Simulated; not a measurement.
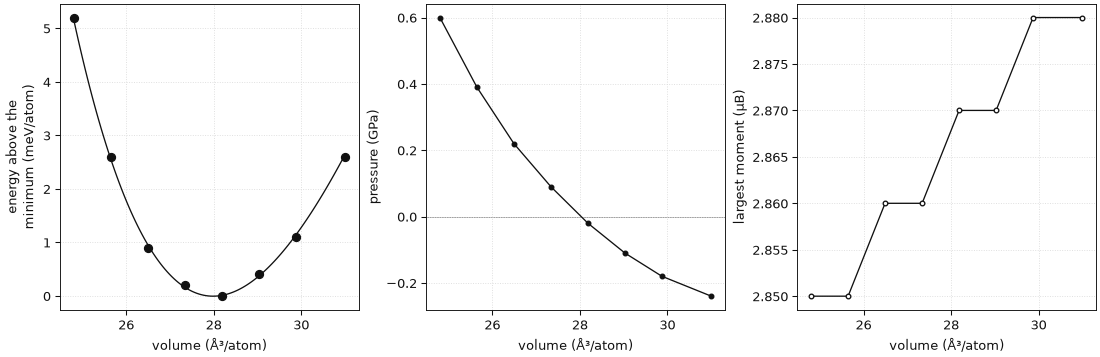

The plot gives the computed energy above the minimum, pressure and largest moment against volume for N, space group Fm-3m (No. 225).

Cell as given: a = 4.831 Å, b = 4.831 Å, c = 4.831 Å, α = 90.00°, β = 90.00°, γ = 90.00°; 4 atoms.

Method: third-order Birch-Murnaghan fit to density functional energies at scaled volumes of the given relaxed cell, shape and atoms relaxed at each volume (as far as symmetry leaves them free); energies count from the fitted minimum; plane waves with PAW datasets, Γ-centred k mesh. Level: LDA, collinear spin. The state reached is ferromagnetic.

wave cutoff 420 eV; k mesh 6×6×6; occupations Gaussian; smearing width 0.02 eV.

**How stiff is the solid, and where is its volume at rest?**

A third-order Birch–Murnaghan fit gives V0 = 27.99 Å³/atom, B0 = 3.38 GPa.

**What does the pressure do across the range?**

It falls from 0.60 GPa at volume 24.801 Å³/atom to −0.24 GPa at 31.002 Å³/atom, and changes sign near 28.0 Å³/atom.

The computed values:

```csv
volume (Å³/atom),energy above the minimum (meV/atom),pressure (GPa),largest moment (μB)
24.801,5.2,0.60,2.85
25.647,2.6,0.39,2.85
26.492,0.9,0.22,2.86
27.338,0.2,0.09,2.86
28.183,0.0,-0.02,2.87
29.029,0.4,-0.11,2.87
29.874,1.1,-0.18,2.88
31.002,2.6,-0.24,2.88
```

Wall-clock times with 4 atoms in the input, where recorded: LDA relaxation (7 runs), 16 to 24 s each; LDA cell relaxation, 24 s. They ran on one thread of Arm Neoverse V1. The times give a sense of scale, and aren't a controlled comparison. The hosts were shared with other jobs. The program was a development build.
